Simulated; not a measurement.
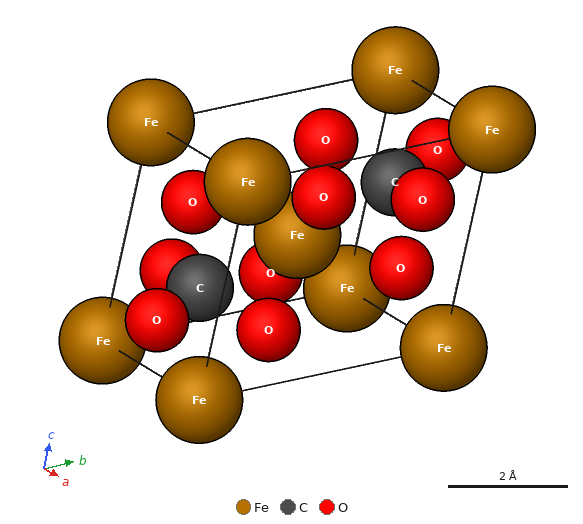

Crystal structure, spheres-only style, seen slightly off an axis. The lines enclose the cell (the run's own, in a reduced setting); boundary atoms appear with their images.

```yaml
crystal:
  lattice:
    - [-2.16273, 3.74595, 0.00000]
    - [-4.32545, 0.00000, 0.00000]
    - [-2.16273, 1.24865, 4.15308]
  atoms:
    - { symbol: Fe, position: [0.00000, 0.00000, 0.00000] }
    - { symbol: Fe, position: [0.50000, 0.50000, 0.50000] }
    - { symbol: C, position: [0.75000, 0.75000, 0.75000] }
    - { symbol: C, position: [0.25000, 0.25000, 0.25000] }
    - { symbol: O, position: [0.75000, 0.45960, 0.75000] }
    - { symbol: O, position: [0.04040, 0.75000, 0.75000] }
    - { symbol: O, position: [0.45960, 0.04040, 0.75000] }
    - { symbol: O, position: [0.25000, 0.54040, 0.25000] }
    - { symbol: O, position: [0.95960, 0.25000, 0.25000] }
    - { symbol: O, position: [0.54040, 0.95960, 0.25000] }
```

Level of theory: DFT, PAW plane waves, PBE+U. Settings were 420 eV cutoff, k-points about 0.35 Å⁻¹ apart, Fermi-Dirac smearing of 0.1 eV, U_eff = 2.13 eV on Fe d, collinear spins. The pressure of the cell is 66 GPa.

Q: Give the Bader charge of each element.

A: Fe +1.28 e; C +2.30 e; O -1.19 e.

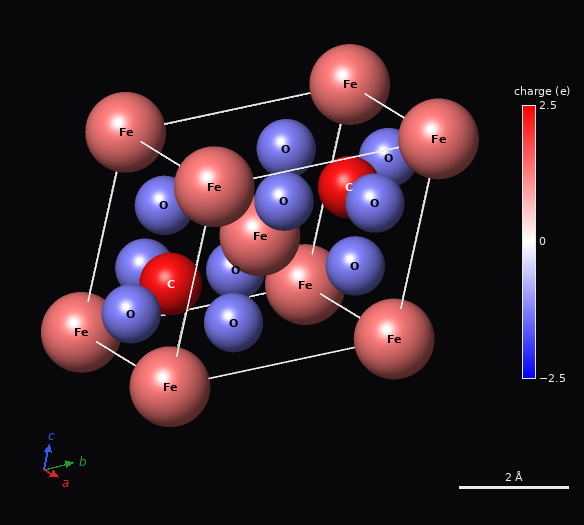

The atoms coloured by those charges.

The model is a structure as deposited in the Crystallography Open Database, scaled to 98.6 % of the listed volume; its atoms and cell weren't optimised. The program was used for an electronic-structure calculation on it.

At this level of theory the cell isn't at rest (compressed, at 66 GPa and force components up to 0.7 eV/Å), so its distances can differ from those at equilibrium, the more so the softer the solid.

Time and hardware: the run behind this (10 atoms in its input) took 91 s on 2 threads (processor not recorded). The program was a development build.
